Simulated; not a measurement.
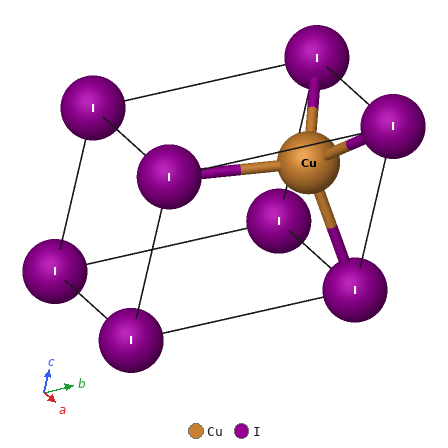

System: CuI, space group F-43m (No. 216). The picture shows the cell.

Starting cell:
```
CELL_PARAMETERS angstrom
0.00000 3.03150 3.03150
3.03150 0.00000 3.03150
3.03150 3.03150 0.00000
ATOMIC_POSITIONS crystal
Cu 0.75000 0.75000 0.75000
I 0.00000 0.00000 0.00000
```

How it was computed, with an electronic-structure code: all atoms of one element of a crystal moved along a line, all else fixed, by plane-wave density functional theory with PAW datasets, free energies less that of the undisturbed cell; scalar-relativistic. Level: PBEsol, no spin polarisation.

wave cutoff 420 eV; k mesh 8×8×8; occupations Gaussian; smearing width 0.05 eV; k shift (0, 0, 0) (mesh steps); start as given; moved element I; direction (−0.5774, −0.5774, −0.5774) (Cartesian unit vector).

Describe the result: the energy change and force along the direction (sum over moved atoms) against displacement. The displacement takes the values −0.200, −0.150, −0.100, −0.050, 0.000, 0.050, 0.100, 0.150, 0.175, 0.200 Å.

The energy rises on both sides of the starting structure, which is therefore the lowest of these points. The energy change is 0.0314 eV/cell at displacement −0.200 Å and 0.0673 eV/cell at 0.200 Å; the lowest computed point is at displacement 0.000 Å (0.0000 eV/cell), in a single well. The force along the direction (sum over moved atoms) falls from 0.26 eV/Å at displacement −0.200 Å to −0.81 eV/Å at 0.200 Å, and changes sign near 0.000 Å. The harmonic force constant k (E = k x²/2 near the start) is 2.25 eV/Å².

| displacement (Å) | energy change (eV/cell) | force along the direction (sum over moved atoms) (eV/Å) |
| --- | --- | --- |
| −0.200 | 0.0314 | 0.26 |
| −0.150 | 0.0192 | 0.22 |
| −0.100 | 0.0093 | 0.17 |
| −0.050 | 0.0026 | 0.10 |
| 0.000 | 0.0000 | 0.00 |
| 0.050 | 0.0031 | −0.13 |
| 0.100 | 0.0137 | −0.30 |
| 0.150 | 0.0341 | −0.53 |
| 0.175 | 0.0489 | −0.66 |
| 0.200 | 0.0673 | −0.81 |

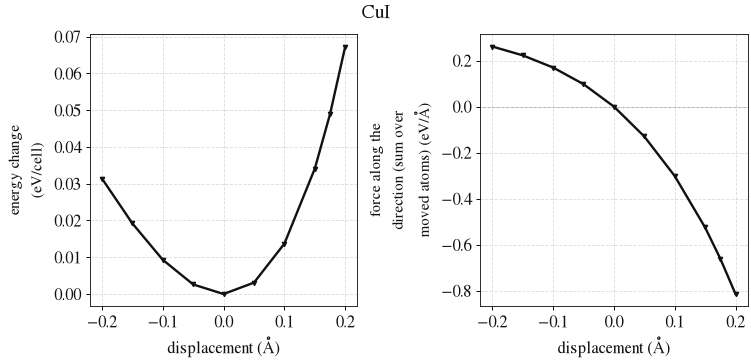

Note: reference crystal is not relaxed.

Cost: 10 of the runs behind this (PBEsol single point; inputs of 2 atoms) took 4 to 7.9 s of wall time each (median 7 s), on one thread (processor not recorded). The program was a development build.
